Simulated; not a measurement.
# AlIn$_{2}$N$_{3}$: single-point calculation (part 2 of 2)

AlIn$_{2}$N$_{3}$ (Cmc2₁, 48 atoms in the cell); DFT PBE, scalar-relativistic, plane waves, PAW, no spin polarisation; cutoff 420 eV, 2×2×2 k-mesh, Gaussian smearing of 0.05 eV. The structure derives from a Materials Project entry.

The program's output, continued:
```
  k-point 0: bands = ["-5.9107", "-5.9107", "-5.8945", "-5.8521", "-5.8201", "-5.8199", "-5.7206", "-5.7206", "-5.6684", "-5.6607", "-5.6301", "-5.6301", "-5.4983", "-5.4795", "-5.4795", "-5.4696", "-5.4695", "-5.4674", "-5.4674", "-5.3885", "-5.3880", "-5.3340", "-5.2831", "-5.2831", "-4.5272", "-4.4730", "-4.4621", "-4.4620", "-4.4556", "-4.4556", "-4.4271", "-4.4208", "-4.4208", "-4.4157", "-4.4157", "-4.4096", "-4.3999", "-4.3931", "-4.3931", "-4.3898",
      "-4.3898", "-4.3704", "-4.3703", "-4.3678", "-4.3678", "-4.3560", "-4.3560", "-4.3354", "-4.3333", "-4.3143", "-4.3143", "-4.3111", "-4.3111", "-4.2979", "-4.2979", "-4.2947", "-4.2915", "-4.2783", "-4.2783", "-4.2725", "-4.2725", "-4.2640", "-4.2619", "-4.2435", "-4.2434", "-4.2281", "-4.2155", "-4.2154", "-4.2115", "-4.2115", "-4.2009", "-4.2009", "-4.1925", "-4.1879", "-4.1790", "-4.1790", "-4.1599", "-4.1598", "-4.1412", "-4.1412",
      "-4.1191", "-3.9409", "-3.9409", "-3.4418", "-3.4414", "-3.3949", "-3.3949", "-3.3072", "-3.3071", "-3.2860", "-3.2860", "-3.0516", "-2.9098", "-2.9098", "-2.7788", "-2.7786", "-2.6950", "-2.6950", "-2.6896", "-2.4703", "-2.4602", "-2.4602", "-2.3996", "-2.3987", "3.0677", "3.3519", "3.3523", "3.6255", "3.6255", "3.7396", "3.7396", "3.8670", "3.8670", "3.9907", "4.1510", "4.2517", "4.2517", "4.3433", "4.3436", "4.3656",
      "4.5386", "4.6592", "4.6592", "4.7857", "4.7917", "4.7918", "4.8814", "5.5051", "5.5051", "5.6568", "5.6568", "6.1341", "6.1497", "6.1584", "6.1584", "6.2388", "6.2388", "6.4172", "6.5347", "6.5398", "6.5398", "6.6054", "6.6093", "6.7285", "6.7287", "6.8221", "6.8227", "6.9097", "6.9097", "7.0462", "7.0467", "7.1994", "7.1994", "7.2415", "7.2415", "7.3857", "7.3859", "7.5564", "7.5564", "7.5874",
      "7.5878", "7.8375", "7.8375", "7.8756", "7.8760", "7.9737", "7.9808", "7.9808", "7.9898", "8.0618", "8.0618", "8.1628", "8.1628", "8.5280", "8.5625", "8.5760", "9.4563", "11.8755", "11.8755", "12.0007", "12.3770", "12.3770", "12.5745", "12.5747", "12.9736", "12.9736", "13.0264", "13.0265", "13.5435", "13.5435", "13.5524", "13.5527", "13.5550", "13.7377", "13.7377", "13.9150", "14.1112", "14.1112", "14.4739", "14.5354",
      "14.5354", "14.6582", "14.9046", "14.9049"]
  k-point 1: bands = ["-5.9217", "-5.9217", "-5.8640", "-5.8640", "-5.7842", "-5.7842", "-5.7448", "-5.7448", "-5.6759", "-5.6759", "-5.5871", "-5.5871", "-5.5533", "-5.5533", "-5.5184", "-5.5184", "-5.4257", "-5.4257", "-5.4089", "-5.4089", "-5.3357", "-5.3357", "-5.3055", "-5.3055", "-4.4720", "-4.4720", "-4.4667", "-4.4667", "-4.4519", "-4.4519", "-4.4436", "-4.4436", "-4.4162", "-4.4162", "-4.4079", "-4.4079", "-4.4033", "-4.4033", "-4.3877", "-4.3877",
      "-4.3866", "-4.3866", "-4.3601", "-4.3601", "-4.3525", "-4.3525", "-4.3522", "-4.3522", "-4.3309", "-4.3309", "-4.3194", "-4.3194", "-4.3026", "-4.3026", "-4.2984", "-4.2984", "-4.2964", "-4.2964", "-4.2679", "-4.2679", "-4.2570", "-4.2570", "-4.2550", "-4.2550", "-4.2406", "-4.2406", "-4.2391", "-4.2391", "-4.2329", "-4.2329", "-4.2041", "-4.2041", "-4.1951", "-4.1951", "-4.1649", "-4.1649", "-4.1597", "-4.1597", "-4.1443", "-4.1443",
      "-4.1440", "-4.1440", "-3.5306", "-3.5306", "-3.4747", "-3.4747", "-3.3387", "-3.3387", "-3.1561", "-3.1561", "-3.0265", "-3.0265", "-2.8930", "-2.8930", "-2.8238", "-2.8238", "-2.8026", "-2.8026", "-2.7876", "-2.7876", "-2.5134", "-2.5134", "-2.2630", "-2.2630", "3.3704", "3.3704", "3.6163", "3.6163", "3.6529", "3.6529", "3.8662", "3.8662", "3.9765", "3.9765", "3.9964", "3.9964", "4.3191", "4.3191", "4.3700", "4.3700",
      "4.3712", "4.3712", "4.4634", "4.4634", "4.8887", "4.8887", "5.1078", "5.1078", "5.5825", "5.5825", "5.7094", "5.7094", "6.1016", "6.1016", "6.3263", "6.3263", "6.5156", "6.5156", "6.6996", "6.6996", "6.7057", "6.7057", "6.9034", "6.9034", "7.0078", "7.0078", "7.0119", "7.0119", "7.1893", "7.1893", "7.1949", "7.1949", "7.2003", "7.2003", "7.2445", "7.2445", "7.2936", "7.2936", "7.3763", "7.3763",
      "7.4486", "7.4486", "7.6782", "7.6782", "7.8277", "7.8277", "7.8590", "7.8590", "7.9187", "7.9187", "8.1674", "8.1674", "8.3767", "8.3767", "8.4324", "8.4324", "10.6706", "10.6706", "12.3644", "12.3644", "12.3695", "12.3695", "12.6067", "12.6067", "12.6829", "12.6829", "13.3101", "13.3101", "13.3709", "13.3709", "13.4006", "13.4006", "13.6679", "13.6679", "13.9994", "13.9994", "14.3324", "14.3324", "14.5535", "14.5535",
      "14.8849", "14.8850", "14.8925", "14.8925"]
  k-point 2: bands = ["-5.9575", "-5.8629", "-5.8629", "-5.7984", "-5.7984", "-5.7873", "-5.7870", "-5.7394", "-5.6453", "-5.6389", "-5.6389", "-5.5438", "-5.5438", "-5.5401", "-5.5400", "-5.5261", "-5.5223", "-5.4186", "-5.4186", "-5.3534", "-5.3534", "-5.3325", "-5.3320", "-5.2723", "-4.4761", "-4.4761", "-4.4581", "-4.4580", "-4.4441", "-4.4441", "-4.4259", "-4.4228", "-4.4228", "-4.4200", "-4.4058", "-4.3991", "-4.3990", "-4.3964", "-4.3964", "-4.3887",
      "-4.3662", "-4.3661", "-4.3615", "-4.3610", "-4.3610", "-4.3456", "-4.3456", "-4.3407", "-4.3339", "-4.3339", "-4.3262", "-4.3236", "-4.3236", "-4.3097", "-4.3097", "-4.3048", "-4.2842", "-4.2716", "-4.2716", "-4.2647", "-4.2564", "-4.2564", "-4.2367", "-4.2367", "-4.2294", "-4.2294", "-4.2258", "-4.2257", "-4.2226", "-4.2171", "-4.2015", "-4.2015", "-4.1934", "-4.1934", "-4.1767", "-4.1766", "-4.1709", "-4.1709", "-4.1474", "-4.1392",
      "-4.1343", "-4.1343", "-3.9015", "-3.8775", "-3.4430", "-3.4426", "-3.2793", "-3.2791", "-3.2429", "-3.2429", "-3.0619", "-3.0619", "-3.0189", "-2.8033", "-2.8030", "-2.7580", "-2.7437", "-2.7437", "-2.5323", "-2.5323", "-2.4424", "-2.4424", "-2.3541", "-2.3451", "3.3686", "3.3689", "3.4764", "3.5297", "3.5297", "3.6912", "3.7247", "3.7247", "3.8990", "3.8990", "4.1132", "4.1302", "4.1302", "4.2151", "4.2155", "4.2332",
      "4.2332", "4.3045", "4.9291", "4.9294", "5.2830", "5.2830", "5.2932", "5.3534", "5.4816", "5.5716", "5.8465", "5.8631", "5.8631", "6.2639", "6.2639", "6.4104", "6.4104", "6.5173", "6.5987", "6.5987", "6.6024", "6.6682", "6.6684", "6.7415", "6.7415", "6.8816", "6.9251", "6.9251", "6.9530", "6.9534", "7.1168", "7.1172", "7.1696", "7.1696", "7.1894", "7.4052", "7.4055", "7.5320", "7.5320", "7.6244",
      "7.6247", "7.6653", "7.6653", "7.7064", "7.7067", "7.7382", "7.7887", "7.7887", "7.8441", "7.9434", "7.9742", "8.1685", "8.2499", "8.2499", "8.2590", "8.2590", "11.2645", "11.2645", "12.0973", "12.1557", "12.4884", "12.4885", "12.7124", "12.7124", "13.0163", "13.0163", "13.2109", "13.2980", "13.2980", "13.3883", "13.5709", "13.5709", "13.6818", "13.6821", "14.1174", "14.3743", "14.3743", "14.5406", "14.6324", "14.6324",
      "14.7912", "14.7912", "14.8010", "14.9418"]
  k-point 5: bands = ["-5.9409", "-5.9107", "-5.9107", "-5.8194", "-5.7742", "-5.7740", "-5.7206", "-5.7206", "-5.6907", "-5.6301", "-5.6301", "-5.5882", "-5.5880", "-5.5158", "-5.4795", "-5.4795", "-5.4674", "-5.4674", "-5.3822", "-5.3818", "-5.3657", "-5.3539", "-5.2831", "-5.2831", "-4.4635", "-4.4557", "-4.4557", "-4.4510", "-4.4509", "-4.4466", "-4.4465", "-4.4257", "-4.4222", "-4.4208", "-4.4208", "-4.4158", "-4.4158", "-4.3985", "-4.3898", "-4.3898",
      "-4.3678", "-4.3678", "-4.3560", "-4.3560", "-4.3522", "-4.3498", "-4.3497", "-4.3457", "-4.3111", "-4.3111", "-4.3031", "-4.3029", "-4.2978", "-4.2978", "-4.2977", "-4.2785", "-4.2784", "-4.2784", "-4.2755", "-4.2726", "-4.2726", "-4.2722", "-4.2721", "-4.2368", "-4.2350", "-4.2346", "-4.2346", "-4.2115", "-4.2115", "-4.2008", "-4.2008", "-4.1934", "-4.1848", "-4.1790", "-4.1790", "-4.1698", "-4.1698", "-4.1413", "-4.1413", "-4.1018",
      "-3.9618", "-3.9617", "-3.9409", "-3.9409", "-3.8753", "-3.8731", "-3.3949", "-3.3949", "-3.2860", "-3.2860", "-3.1428", "-2.9098", "-2.9098", "-2.6950", "-2.6950", "-2.6800", "-2.6796", "-2.5521", "-2.5411", "-2.4612", "-2.4610", "-2.4602", "-2.4602", "-2.2570", "3.4773", "3.4777", "3.5001", "3.6202", "3.6257", "3.6257", "3.7397", "3.7397", "3.8667", "3.8667", "4.0766", "4.0769", "4.2517", "4.2517", "4.3154", "4.4125",
      "4.6590", "4.6590", "4.9755", "5.3346", "5.3349", "5.3380", "5.3384", "5.3646", "5.3738", "5.4048", "5.4050", "5.5053", "5.5053", "5.5546", "5.6568", "5.6568", "5.8405", "6.1447", "6.1587", "6.1587", "6.2388", "6.2388", "6.5398", "6.5398", "6.9098", "6.9098", "6.9157", "7.0711", "7.1812", "7.1994", "7.1994", "7.2411", "7.2411", "7.3607", "7.3612", "7.5569", "7.5569", "7.6244", "7.8188", "7.8373",
      "7.8373", "7.8653", "7.9235", "7.9238", "7.9810", "7.9810", "8.0615", "8.0615", "8.0965", "8.1628", "8.1628", "8.2087", "8.2527", "8.2533", "8.3469", "8.3472", "11.7212", "11.7213", "11.8756", "11.8756", "12.0913", "12.1908", "12.3770", "12.3770", "12.7830", "12.9735", "12.9735", "13.5434", "13.5434", "13.7379", "13.7379", "13.8001", "13.8725", "14.1113", "14.1113", "14.3868", "14.4192", "14.4194", "14.5045", "14.5047",
      "14.5353", "14.5353", "15.0341", "15.0414"]
```

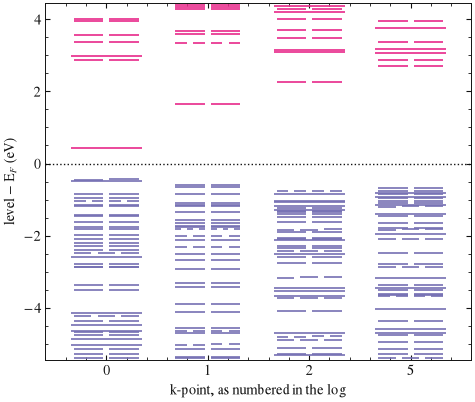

**Figure 1.** Kohn–Sham levels near the Fermi level (dotted) at the few k-points that the log prints; levels within 0.02 eV of each other stand side by side. Among these points the highest filled and lowest empty levels are 0.88 eV apart, which is the gap on the mesh.

Results in brief:

| quantity | value |
| --- | --- |
| outcome | converged |
| space group (tolerance 0.01 Å) | Cmc2₁ (36) |
| electrons treated | 352 |
| free energy | −103099.1606 eV |
| Fermi energy | 9.016 eV |
| gap on the k-point mesh | 0.88 eV |
| largest force (length of the vector) | 0.041 eV/Å |
| hardware | 4 threads of Arm Neoverse V2, 24 GiB of memory available, shared host |
| wall time | 13 s (CPU time 51 s) |
| peak memory | 3.2 GiB |

Notes:

The program warns: the structure was made exactly symmetric.
